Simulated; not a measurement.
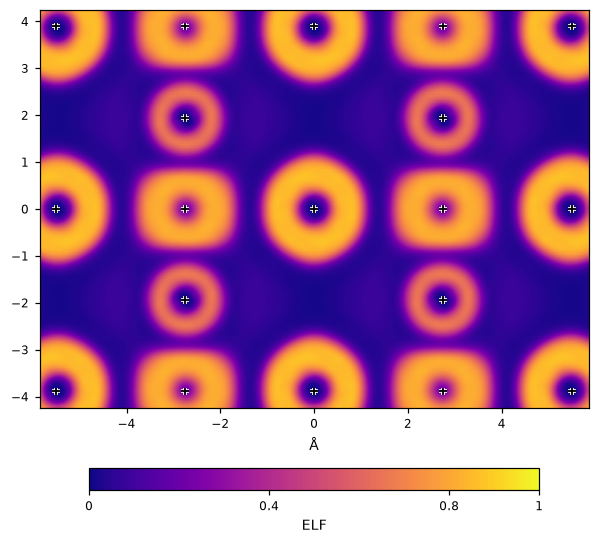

The electron localisation function on a plane through atoms (crosses mark nuclei in the plane).

Level of theory: DFT PBEsol, scalar-relativistic, plane waves, PAW.

Candidates:
A. Ti, a = 3.28 Å, b = 4.64 Å, c = 9.13 Å, α = 90.00°, β = 90.00°, γ = 90.00°. Space group Cmme; computed pressure about −5 GPa in this cell; computed without spin polarisation.
B. InGa₃N₄, a = 3.26 Å, b = 3.26 Å, c = 10.71 Å, α = 90.00°, β = 90.00°, γ = 120.00°. Space group P3m1; a structure from a database of computed crystals, not necessarily the ambient phase.
C. SrTiO₃, a = 5.50 Å, b = 5.50 Å, c = 5.50 Å, α = 60.00°, β = 60.00°, γ = 60.00°. Space group Pm-3m; computed without spin polarisation.

> Which candidate gave the map?

Candidate C: SrTiO₃ on the (11̄0) plane of the calculation cell, which holds Sr, Ti and O. Ti–O (1.95 Å): the ELF peaks at about 0.80 in the valence shell of O, 0.6 Å from its nucleus, and is about 0.20 at the midpoint: no shared electron pair shows on this line. Sr–O (2.75 Å): the ELF is about 0.05 at the midpoint (a largely ionic contact).

Run times: 3 timed runs behind this (PBEsol single point; inputs of 4 to 10 atoms) took 4.7 to 21 s of wall time each, on 2 threads of Arm Neoverse V1. Launch command: `dft run input.yaml --threads 2 --pin off --max-ram 5120MiB --backend cpu --events-out ev --progress --plain --runs-dir out`. The hosts were shared, so the times are rough. The program was a development build.
